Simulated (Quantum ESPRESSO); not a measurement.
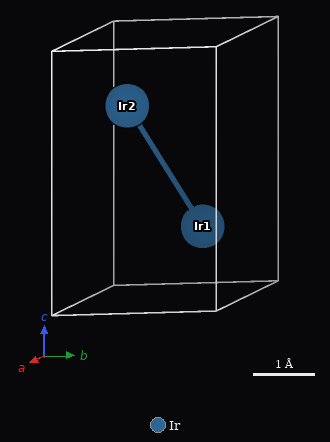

*The structure as given in the input (ball-and-stick view of the cell of the calculation, seen slightly off an axis; atoms are numbered from 1 in the order of the input). An atom can appear more than once, as a periodic image.*

Near neighbours in the periodic cell (some may lie outside the picture): Ir has 12 Ir at 2.74 to 2.75 Å.

Ir: single-point calculation (part 1 of 2)

The run: single-point calculation of Ir (P6₃/mmc, 2 atoms in the cell). Method and program: Kohn-Sham DFT of a periodic cell, PBEsol, GBRV 1.5 PBEsol, no spin polarisation (Quantum ESPRESSO 7.5).

The structure derives from a Materials Project entry.

**The input**
```
&CONTROL
  calculation = 'scf'
  prefix = 'pwscf'
  outdir = './tmp'
  pseudo_dir = './pseudo'
  tprnfor = .true.
  tstress = .true.
  disk_io = 'low'
/
&SYSTEM
  ibrav = 0
  celldm(1) = 8
  nat = 2
  ntyp = 1
  ecutwfc = 45
  ecutrho = 360
  nbnd = 22
  occupations = 'smearing'
  smearing = 'fd'
  degauss = 0.00367493
/
&ELECTRONS
  conv_thr = 4d-10
  electron_maxstep = 120
  mixing_beta = 0.5
/
ATOMIC_SPECIES
Ir   192.2170 ir_pbesol_v1.2.uspp.F.UPF
CELL_PARAMETERS alat
  0.6499188357679   0.0000000000000   0.0000000000000
 -0.3249594178840   0.5628462221649   0.0000000000000
  0.0000000000000   0.0000000000000   1.0540632485820
ATOMIC_POSITIONS crystal
Ir     0.3333333333    0.6666666667    0.2500000000
Ir     0.6666666667    0.3333333333    0.7500000000
K_POINTS automatic
11 11 6 0 0 0
```

**File pp_density.in**
```
&INPUTPP
  prefix = 'pwscf'
  outdir = './tmp'
  filplot = 'density.dat'
  plot_num = 0
/
&PLOT
  nfile = 1
  filepp(1) = 'density.dat'
  iflag = 3
  output_format = 6
  fileout = 'density.cube'
/
```

**File pp_potential.in**
```
&INPUTPP
  prefix = 'pwscf'
  outdir = './tmp'
  filplot = 'potential.dat'
  plot_num = 11
/
&PLOT
  nfile = 1
  filepp(1) = 'potential.dat'
  iflag = 3
  output_format = 6
  fileout = 'potential.cube'
/
```

Launched with:
```bash
OMP_NUM_THREADS=1 mpirun -n 2 pw.x -nk 2 -in pw.in > pw.out
OMP_NUM_THREADS=1 mpirun -n 1 pp.x -in pp_density.in > pp_density.out
OMP_NUM_THREADS=1 mpirun -n 1 pp.x -in pp_potential.in > pp_potential.out
```

**What the program printed**
```
This program is part of the open-source Quantum ESPRESSO suite
     for quantum simulation of materials; please cite
         "P. Giannozzi et al., J. Phys.:Condens. Matter 21 395502 (2009);
         "P. Giannozzi et al., J. Phys.:Condens. Matter 29 465901 (2017);
         "P. Giannozzi et al., J. Chem. Phys. 152 154105 (2020);
          URL
     in publications or presentations arising from this work. More details at

     Message from routine setup:
     using ibrav=0 with symmetry is DISCOURAGED, use correct ibrav instead

     K-points division:     npool     =       2
     Subspace diagonalization in iterative solution of the eigenvalue problem:
     a serial algorithm will be used

     G-vector sticks info
     --------------------
     sticks:   dense  smooth     PW     G-vecs:    dense   smooth      PW
     Sum         673     337    109                22695     8053    1437

     Using Slab Decomposition

     bravais-lattice index     =            0
     lattice parameter (alat)  =       8.0000  a.u.
     unit-cell volume          =     197.4174 (a.u.)^3
     number of atoms/cell      =            2
     number of atomic types    =            1
     number of electrons       =        30.00
     number of Kohn-Sham states=           22
     kinetic-energy cutoff     =      45.0000  Ry
     charge density cutoff     =     360.0000  Ry
     scf convergence threshold =      4.0E-10
     mixing beta               =       0.5000
     number of iterations used =            8  plain     mixing
     Exchange-correlation= SLA  PW   PSX  PSC
                           (   1   4  10   8   0   0   0)

     celldm(1)=   8.000000  celldm(2)=   0.000000  celldm(3)=   0.000000
     celldm(4)=   0.000000  celldm(5)=   0.000000  celldm(6)=   0.000000

     crystal axes: (cart. coord. in units of alat)
               a(1) = (   0.649919   0.000000   0.000000 )
               a(2) = (  -0.324959   0.562846   0.000000 )
               a(3) = (   0.000000   0.000000   1.054063 )

     reciprocal axes: (cart. coord. in units 2 pi/alat)
               b(1) = (  1.538654  0.888342 -0.000000 )
               b(2) = (  0.000000  1.776684  0.000000 )
               b(3) = (  0.000000 -0.000000  0.948710 )

     PseudoPot. # 1 for Ir read from file:
     ir_pbesol_v1.2.uspp.F.UPF
     Pseudo is Ultrasoft + core correction, Zval = 15.0
     Generated by new atomic code, or converted to UPF format
     Using radial grid of  983 points,  7 beta functions with:
                l(1) =   0
                l(2) =   0
                l(3) =   1
                l(4) =   1
                l(5) =   1
                l(6) =   2
                l(7) =   2
     Q(r) pseudized with  8 coefficients,  rinner =    1.400   1.400   1.400
                                                       1.400   1.400

     atomic species   valence    mass     pseudopotential
     Ir               15.00   192.21700     Ir( 1.00)

     24 Sym. Ops., with inversion, found (12 have fractional translation)

   Cartesian axes

     site n.     atom                  positions (alat units)
         1        Ir     tau(   1) = (  -0.0000000   0.3752308   0.2635158  )
         2        Ir     tau(   2) = (   0.3249594   0.1876154   0.7905474  )

     number of k points=    64  Fermi-Dirac smearing, width (Ry)=  0.0037
                       cart. coord. in units 2pi/alat
        k(    1) = (   0.0000000   0.0000000   0.0000000), wk =   0.0027548
        k(    2) = (   0.0000000   0.0000000   0.1581183), wk =   0.0055096
        k(    3) = (   0.0000000   0.0000000   0.3162366), wk =   0.0055096
        k(    4) = (   0.0000000   0.0000000  -0.4743548), wk =   0.0027548
        k(    5) = (   0.0000000   0.1615167   0.0000000), wk =   0.0165289
        k(    6) = (   0.0000000   0.1615167   0.1581183), wk =   0.0330579
        k(    7) = (   0.0000000   0.1615167   0.3162366), wk =   0.0330579
        k(    8) = (   0.0000000   0.1615167  -0.4743548), wk =   0.0165289
        k(    9) = (   0.0000000   0.3230335   0.0000000), wk =   0.0165289
        k(   10) = (   0.0000000   0.3230335   0.1581183), wk =   0.0330579
        k(   11) = (   0.0000000   0.3230335   0.3162366), wk =   0.0330579
        k(   12) = (   0.0000000   0.3230335  -0.4743548), wk =   0.0165289
        k(   13) = (   0.0000000   0.4845502   0.0000000), wk =   0.0165289
        k(   14) = (   0.0000000   0.4845502   0.1581183), wk =   0.0330579
        k(   15) = (   0.0000000   0.4845502   0.3162366), wk =   0.0330579
        k(   16) = (   0.0000000   0.4845502  -0.4743548), wk =   0.0165289
        k(   17) = (   0.0000000   0.6460670   0.0000000), wk =   0.0165289
        k(   18) = (   0.0000000   0.6460670   0.1581183), wk =   0.0330579
        k(   19) = (   0.0000000   0.6460670   0.3162366), wk =   0.0330579
        k(   20) = (   0.0000000   0.6460670  -0.4743548), wk =   0.0165289
        k(   21) = (   0.0000000   0.8075837   0.0000000), wk =   0.0165289
        k(   22) = (   0.0000000   0.8075837   0.1581183), wk =   0.0330579
        k(   23) = (   0.0000000   0.8075837   0.3162366), wk =   0.0330579
        k(   24) = (   0.0000000   0.8075837  -0.4743548), wk =   0.0165289
        k(   25) = (   0.1398776   0.2422751   0.0000000), wk =   0.0165289
        k(   26) = (   0.1398776   0.2422751   0.1581183), wk =   0.0330579
        k(   27) = (   0.1398776   0.2422751   0.3162366), wk =   0.0330579
        k(   28) = (   0.1398776   0.2422751  -0.4743548), wk =   0.0165289
        k(   29) = (   0.1398776   0.4037919   0.0000000), wk =   0.0330579
        k(   30) = (   0.1398776   0.4037919   0.1581183), wk =   0.0661157
        k(   31) = (   0.1398776   0.4037919   0.3162366), wk =   0.0661157
        k(   32) = (   0.1398776   0.4037919  -0.4743548), wk =   0.0330579
        k(   33) = (   0.1398776   0.5653086   0.0000000), wk =   0.0330579
        k(   34) = (   0.1398776   0.5653086   0.1581183), wk =   0.0661157
        k(   35) = (   0.1398776   0.5653086   0.3162366), wk =   0.0661157
        k(   36) = (   0.1398776   0.5653086  -0.4743548), wk =   0.0330579
        k(   37) = (   0.1398776   0.7268254   0.0000000), wk =   0.0330579
        k(   38) = (   0.1398776   0.7268254   0.1581183), wk =   0.0661157
        k(   39) = (   0.1398776   0.7268254   0.3162366), wk =   0.0661157
        k(   40) = (   0.1398776   0.7268254  -0.4743548), wk =   0.0330579
        k(   41) = (   0.1398776   0.8883421   0.0000000), wk =   0.0165289
        k(   42) = (   0.1398776   0.8883421   0.1581183), wk =   0.0330579
        k(   43) = (   0.1398776   0.8883421   0.3162366), wk =   0.0330579
        k(   44) = (   0.1398776   0.8883421  -0.4743548), wk =   0.0165289
        k(   45) = (   0.2797552   0.4845502   0.0000000), wk =   0.0165289
        k(   46) = (   0.2797552   0.4845502   0.1581183), wk =   0.0330579
        k(   47) = (   0.2797552   0.4845502   0.3162366), wk =   0.0330579
        k(   48) = (   0.2797552   0.4845502  -0.4743548), wk =   0.0165289
        k(   49) = (   0.2797552   0.6460670   0.0000000), wk =   0.0330579
        k(   50) = (   0.2797552   0.6460670   0.1581183), wk =   0.0661157
        k(   51) = (   0.2797552   0.6460670   0.3162366), wk =   0.0661157
        k(   52) = (   0.2797552   0.6460670  -0.4743548), wk =   0.0330579
        k(   53) = (   0.2797552   0.8075837   0.0000000), wk =   0.0330579
        k(   54) = (   0.2797552   0.8075837   0.1581183), wk =   0.0661157
        k(   55) = (   0.2797552   0.8075837   0.3162366), wk =   0.0661157
        k(   56) = (   0.2797552   0.8075837  -0.4743548), wk =   0.0330579
        k(   57) = (   0.4196328   0.7268254   0.0000000), wk =   0.0165289
        k(   58) = (   0.4196328   0.7268254   0.1581183), wk =   0.0330579
        k(   59) = (   0.4196328   0.7268254   0.3162366), wk =   0.0330579
        k(   60) = (   0.4196328   0.7268254  -0.4743548), wk =   0.0165289
        k(   61) = (   0.4196328   0.8883421   0.0000000), wk =   0.0165289
        k(   62) = (   0.4196328   0.8883421   0.1581183), wk =   0.0330579
        k(   63) = (   0.4196328   0.8883421   0.3162366), wk =   0.0330579
        k(   64) = (   0.4196328   0.8883421  -0.4743548), wk =   0.0165289

     Dense  grid:    22695 G-vectors     FFT dimensions: (  32,  32,  54)

     Smooth grid:     8053 G-vectors     FFT dimensions: (  24,  24,  40)

     Initial potential from superposition of free atoms

     starting charge      28.9999, renormalised to      30.0000

     negative rho (up, down):  7.467E-01 0.000E+00
     Starting wfcs are   24 randomized atomic wfcs

     Self-consistent Calculation

     iteration #  1     ecut=    45.00 Ry     beta= 0.50
     Davidson diagonalization with overlap
     ethr =  1.00E-02,  avg # of iterations =  4.5

     negative rho (up, down):  6.490E-01 0.000E+00

     total energy              =    -363.05840740 Ry
     estimated scf accuracy    <       1.41382407 Ry

     iteration #  2     ecut=    45.00 Ry     beta= 0.50
     Davidson diagonalization with overlap
     ethr =  4.71E-03,  avg # of iterations =  2.0

     negative rho (up, down):  6.347E-01 0.000E+00

     total energy              =    -363.30682576 Ry
     estimated scf accuracy    <       0.00984939 Ry

     iteration #  3     ecut=    45.00 Ry     beta= 0.50
     Davidson diagonalization with overlap
     ethr =  3.28E-05,  avg # of iterations =  7.7

     negative rho (up, down):  6.291E-01 0.000E+00

     total energy              =    -363.30842219 Ry
     estimated scf accuracy    <       0.00138684 Ry

     iteration #  4     ecut=    45.00 Ry     beta= 0.50
     Davidson diagonalization with overlap
     ethr =  4.62E-06,  avg # of iterations =  4.0

     negative rho (up, down):  6.283E-01 0.000E+00

     total energy              =    -363.30857089 Ry
     estimated scf accuracy    <       0.00010469 Ry

     iteration #  5     ecut=    45.00 Ry     beta= 0.50
     Davidson diagonalization with overlap
     ethr =  3.49E-07,  avg # of iterations =  3.9

     negative rho (up, down):  6.289E-01 0.000E+00

     total energy              =    -363.30860236 Ry
     estimated scf accuracy    <       0.00001361 Ry

     iteration #  6     ecut=    45.00 Ry     beta= 0.50
     Davidson diagonalization with overlap
     ethr =  4.54E-08,  avg # of iterations =  3.0

     negative rho (up, down):  6.290E-01 0.000E+00

     total energy              =    -363.30860454 Ry
     estimated scf accuracy    <       0.00000023 Ry

     iteration #  7     ecut=    45.00 Ry     beta= 0.50
     Davidson diagonalization with overlap
     ethr =  7.53E-10,  avg # of iterations =  2.2

     negative rho (up, down):  6.290E-01 0.000E+00

     total energy              =    -363.30860460 Ry
     estimated scf accuracy    <          8.1E-09 Ry

     iteration #  8     ecut=    45.00 Ry     beta= 0.50
     Davidson diagonalization with overlap
     ethr =  2.71E-11,  avg # of iterations =  2.1

     negative rho (up, down):  6.290E-01 0.000E+00

     End of self-consistent calculation

          k = 0.0000 0.0000 0.0000 (  1003 PWs)   bands (ev):

   -26.2487 -25.6231 -25.6231 -25.5337 -25.5193 -25.5193  12.9663  15.9874
    20.0621  20.1656  20.1656  20.7910  20.7910  21.5525  21.5525  23.0927
    24.0831  24.0831  30.6331  34.5703  34.5730  37.5767

          k = 0.0000 0.0000 0.1581 (  1014 PWs)   bands (ev):

   -26.2026 -25.6162 -25.6162 -25.5834 -25.5263 -25.5263  13.2684  15.9954
    19.9268  20.0494  20.0494  20.6419  20.6419  21.9000  21.9000  22.0583
    24.0666  24.0666  32.1259  34.5702  34.5741  37.0714

          k = 0.0000 0.0000 0.3162 (  1032 PWs)   bands (ev):

   -26.0753 -25.7180 -25.5973 -25.5973 -25.5454 -25.5454  14.0992  15.8509
    19.6415  19.9509  19.9509  20.3230  20.3230  20.4159  22.6285  22.6285
    23.8797  23.8797  34.5597  34.5699  35.2082  36.7752

          k = 0.0000 0.0000-0.4744 (  1038 PWs)   bands (ev):

   -25.8985 -25.8985 -25.5714 -25.5714 -25.5714 -25.5714  15.1596  15.1596
    19.5958  19.5958  20.0486  20.0486  20.0486  20.0486  23.3717  23.3717
    23.3717  23.3717  34.5692  34.5692  36.9880  36.9880

          k = 0.0000 0.1615 0.0000 (  1031 PWs)   bands (ev):

   -26.2306 -25.6649 -25.6366 -25.5628 -25.5414 -25.5262  13.2789  16.2607
    19.6466  20.4238  20.4986  20.6543  21.0323  21.1356  21.3649  21.9551
    24.1912  25.7281  30.5866  34.5702  34.5730  38.1292

          k = 0.0000 0.1615 0.1581 (  1019 PWs)   bands (ev):

   -26.1875 -25.6567 -25.6293 -25.6100 -25.5486 -25.5337  13.5737  16.2809
    19.6572  20.1363  20.2685  20.2850  20.8674  21.3637  21.7748  21.8850
    24.1468  25.0603  32.1544  34.5702  34.5741  37.6291

          k = 0.0000 0.1615 0.3162 (  1022 PWs)   bands (ev):

   -26.0688 -25.7359 -25.6335 -25.6092 -25.5712 -25.5540  14.3892  16.1559
    19.5694  19.5960  19.7743  20.1542  20.5412  20.6635  22.5470  22.6312
    23.8976  24.2626  34.5595  34.5699  35.1877  37.3024

          k = 0.0000 0.1615-0.4744 (  1010 PWs)   bands (ev):

   -25.9039 -25.9039 -25.6024 -25.6024 -25.5816 -25.5816  15.4500  15.4500
    19.2650  19.2650  20.0789  20.0789  20.2579  20.2579  23.3306  23.3306
    23.4964  23.4964  34.5691  34.5691  37.2938  37.2938

          k = 0.0000 0.3230 0.0000 (  1021 PWs)   bands (ev):

   -26.1794 -25.7768 -25.6774 -25.6719 -25.5647 -25.5457  14.1461  16.9052
    19.1604  19.8133  20.2052  20.9370  21.1678  21.1849  21.3783  21.7222
    24.4057  27.9431  30.4362  34.5700  34.5726  38.4352

          k = 0.0000 0.3230 0.1581 (  1022 PWs)   bands (ev):

   -26.1469 -25.7639 -25.7110 -25.6635 -25.5785 -25.5542  14.4083  16.9671
    19.2222  19.3509  20.0066  20.7020  20.9287  21.4456  21.7736  21.9039
    24.3009  26.6146  32.2640  34.5700  34.5738  38.4043

          k = 0.0000 0.3230 0.3162 (  1015 PWs)   bands (ev):

   -26.0576 -25.8091 -25.7211 -25.6406 -25.6167 -25.5774  15.1423  16.9088
    18.7056  19.3194  19.5465  20.5426  20.6382  21.1515  22.4757  22.7515
    23.9279  25.0806  34.5572  34.5697  35.0763  38.3529

          k = 0.0000 0.3230-0.4744 (  1012 PWs)   bands (ev):

   -25.9340 -25.9340 -25.6693 -25.6693 -25.6091 -25.6091  16.1516  16.1516
    18.7938  18.7938  19.9593  19.9593  20.8149  20.8149  23.2726  23.2726
    23.8328  23.8328  34.5687  34.5687  37.5605  37.5605

          k = 0.0000 0.4846 0.0000 (  1008 PWs)   bands (ev):

   -26.1040 -25.9233 -25.8231 -25.7166 -25.6035 -25.5724  15.3111  17.2009
    18.5896  19.1939  20.0500  20.4752  20.9572  22.2030  22.2896  22.7477
    24.5878  30.1957  30.2764  34.5686  34.5713  35.5775

          k = 0.0000 0.4846 0.1581 (  1008 PWs)   bands (ev):

   -26.1001 -25.8944 -25.8484 -25.7070 -25.6116 -25.5821  15.4675  17.3080
    18.4419  19.1865  19.7952  20.5938  21.0094  22.3681  22.4147  22.6156
    24.4319  27.9337  32.4922  34.5693  34.5735  36.1256

          k = 0.0000 0.4846 0.3162 (  1012 PWs)   bands (ev):

   -26.0735 -25.9357 -25.8003 -25.6808 -25.6462 -25.6087  15.9220  17.3074
    18.1551  19.0349  19.8098  20.7570  20.9339  22.0135  22.8794  23.0885
    24.0039  25.9057  34.4163  34.5690  34.6186  37.6202

          k = 0.0000 0.4846-0.4744 (  1018 PWs)   bands (ev):

   -26.0145 -26.0145 -25.7137 -25.7137 -25.6448 -25.6448  16.6158  16.6158
    18.5580  18.5580  20.2572  20.2572  21.4426  21.4426  23.4287  23.4287
    24.2647  24.2647  34.5670  34.5670  36.4968  36.4968

          k = 0.0000 0.6461 0.0000 (   998 PWs)   bands (ev):

   -26.0576 -26.0194 -25.9531 -25.7564 -25.6543 -25.5977  16.2444  16.9172
    17.7267  19.6885  20.1104  20.5634  20.6238  23.5324  23.7777  23.8895
    24.6961  30.4673  32.1761  32.2472  34.5685  34.5738

          k = 0.0000 0.6461 0.1581 (  1000 PWs)   bands (ev):

   -26.1132 -25.9939 -25.9238 -25.7459 -25.6528 -25.6084  16.1442  17.0072
    18.0118  18.9763  20.3080  20.5400  21.3653  23.5604  23.6115  23.7029
    24.5639  28.8724  31.8251  34.3187  34.5681  34.5740

          k = 0.0000 0.6461 0.3162 (  1005 PWs)   bands (ev):

   -26.1395 -26.0586 -25.8157 -25.7171 -25.6685 -25.6377  16.1657  17.0149
    18.0144  18.6567  20.8180  20.8775  21.9596  22.7394  23.7771  23.7875
    24.3103  26.6035  32.6837  34.5629  34.5752  35.2328

          k = 0.0000 0.6461-0.4744 (  1002 PWs)   bands (ev):

   -26.1174 -26.1174 -25.7234 -25.7234 -25.6775 -25.6775  16.5214  16.5214
    18.3209  18.3209  21.5789  21.5789  21.7415  21.7415  24.0319  24.0319
    24.7846  24.7846  34.0374  34.0374  34.5848  34.5848

          k = 0.0000 0.8076 0.0000 (   990 PWs)   bands (ev):
```

Run time: the PBEsol single point behind this (2 atoms in its input) took 12 s on 2 MPI ranks of Arm Neoverse V2. The host was shared with other jobs.
